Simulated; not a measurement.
**C (slab): density, localisation and related maps**

```
CELL_PARAMETERS angstrom
2.46572 0.00000 0.00000
-1.23286 2.13538 0.00000
0.00000 0.00000 26.00322
ATOMIC_POSITIONS crystal
C 0.66667 0.33333 0.50000
C 0.33333 0.66667 0.50000
```

Computed with DFT r2SCAN, scalar-relativistic, plane waves, PAW.

The density is the valence pseudo-density of a PAW calculation; it isn't the true density close to the nuclei.

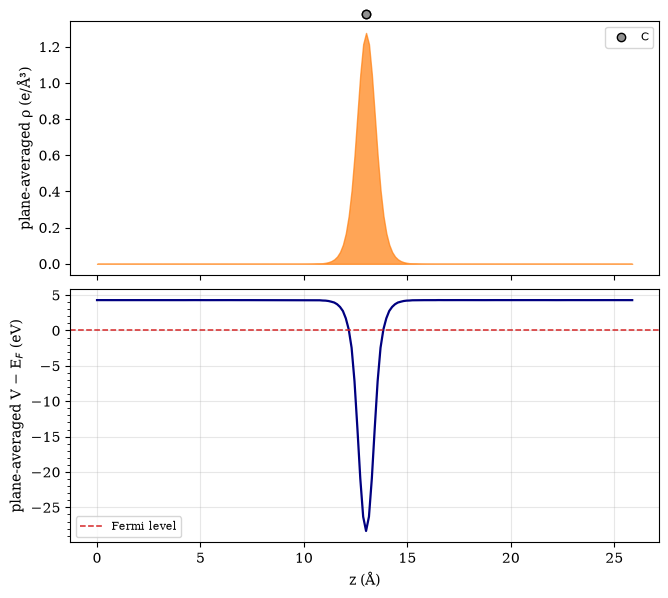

Figure 1. Plane average of the electrostatic potential energy of an electron and of the valence charge density (pseudo) across the slab. Circles mark the heights of the atoms.

Q: What is the work function?

A: The potential is flat in the vacuum, 4.3 eV above the Fermi level; this is the work function, the same on both faces.

Q: How thick is the slab, and how wide the vacuum?

A: The outermost nuclei are 0.0 Å apart, in 1 atomic plane; the rest of the cell's height, 26.0 Å, is vacuum.

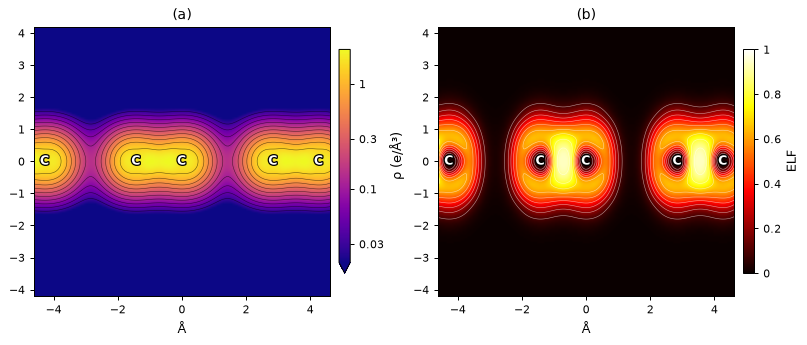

Figure 2. (a) valence charge density (pseudo); (b) ELF on the (110) plane of the calculation cell, a cut from vacuum to vacuum.

Q: Describe what can be read from this map.

A: The section cuts through C sites. C–C (1.42 Å): the density is about 2 e/Å³ at the midpoint; the ELF peaks at about 0.95 between the atoms. The density dies away to nearly zero in the vacuum.

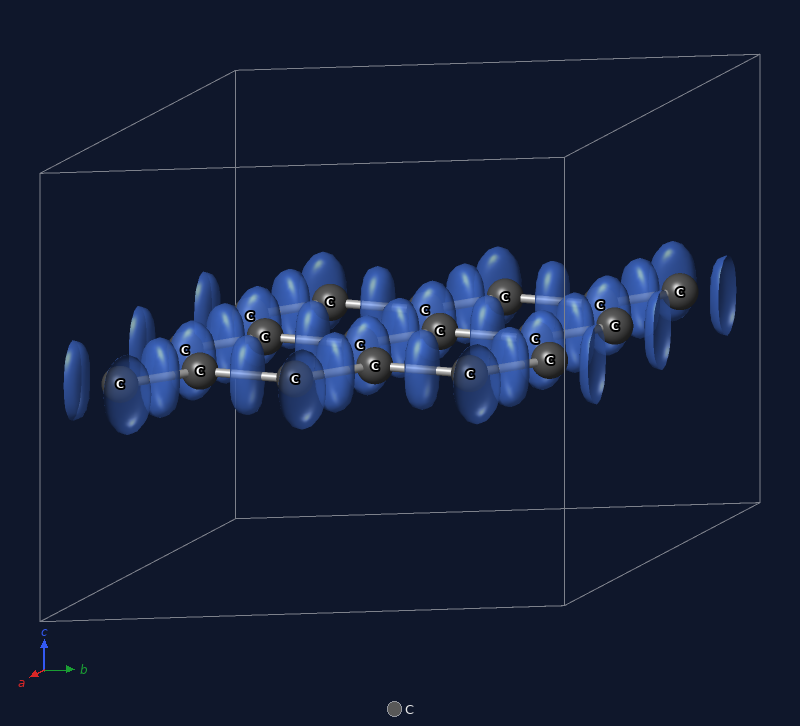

Figure 3. Isosurface of the ELF at 0.85 (blue), seen slightly off an axis. Core shells and regions of very low density are left out. Sticks mark near contacts.

Q: Describe the localisation domains.

A: At this value the surface marks out three regions between bonded C–C atoms, counted in one cell of 2 atoms. Counts are for one cell; the picture repeats the cell along the surface.

Q: Does the calculation give a band gap?

A: It is metallic or semimetallic at this level of theory: no gap opens.

The r2SCAN single point behind this (2 atoms in its input) took 11 s of wall time on one thread of Intel Xeon Platinum 8259CL (Skylake/Cascade Lake), with a peak memory of 0.67 GiB. Command: `dft run input.yaml --threads 1 --pin off --max-ram 2560MiB --backend cpu --events-out ev --progress --plain --runs-dir out`. The host was shared, so the time is rough. The program was a development build.
